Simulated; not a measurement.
Consider MgO.

Input file:

```
crystal:
  lattice:
    - [2.1022009521, 2.1022009521, 0.0]
    - [-2.1022009521, 2.1022009521, 0.0]
    - [0.1783776658, 0.1783776658, 4.2044019043]
  atoms:
    - { symbol: Mg, position: [0.0, 0.0, 0.0] }
    - { symbol: Mg, position: [0.5, 0.5, 0.5] }
    - { symbol: O, position: [0.5, 0.5, 0.0] }
    - { symbol: O, position: [0.0, 0.0, 0.5] }
basis:
  ecutwfc: 500
kpoints:
  mp_grid: { grid: [8, 8, 6] }
hamiltonian:
  xc: r2scan
scf:
  occupations: { method: gaussian, width: 0.02 }
output:
  forces: true
  stress: true
  eigenvalues: true
  write_density: true
  write_potential: true
  elf: true
  volumetric_format: npy
```

Launched as:

```sh
dft run input.yaml --threads 1 --pin off --max-ram 2560MiB --backend cpu --events-out ev --progress --plain --runs-dir out
```

Below, planes, directions and counts refer to the conventional cell (a = 5.01 Å, b = 2.97 Å, c = 2.97 Å, α = 90.00°, β = 122.91°, γ = 90.00°).

Space group C2/m; a cell that goes back to a database of computed crystals (as listed there, or changed since), not necessarily the ambient phase.

These are results of DFT r2SCAN, scalar-relativistic, plane waves, PAW, not measurements.

Predict the valence pseudo-density and electron localisation function between the atoms.

Mg–O (2.11 Å): ρ is about 0.34 e/Å³ halfway; the ELF peaks at about 0.85 in the valence shell of O, 0.7 Å from its nucleus, and is about 0.35 at the midpoint; an ionic contact with no shared pair.

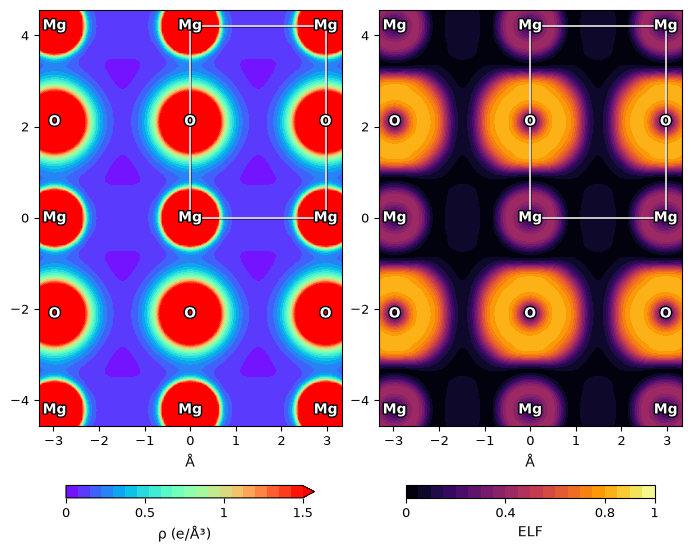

Computed valence pseudo-density and electron localisation function on the (101̄) plane of the conventional cell, in this order. 

In a PAW calculation such maps are meaningful between the atoms, not at the nuclei.

The r2SCAN single point behind this (4 atoms in its input) needed 12 s of wall time on one thread of Intel Xeon Platinum 8259CL (Skylake/Cascade Lake), with a peak memory of 0.49 GiB. The host was shared with other jobs. The program was a development build.
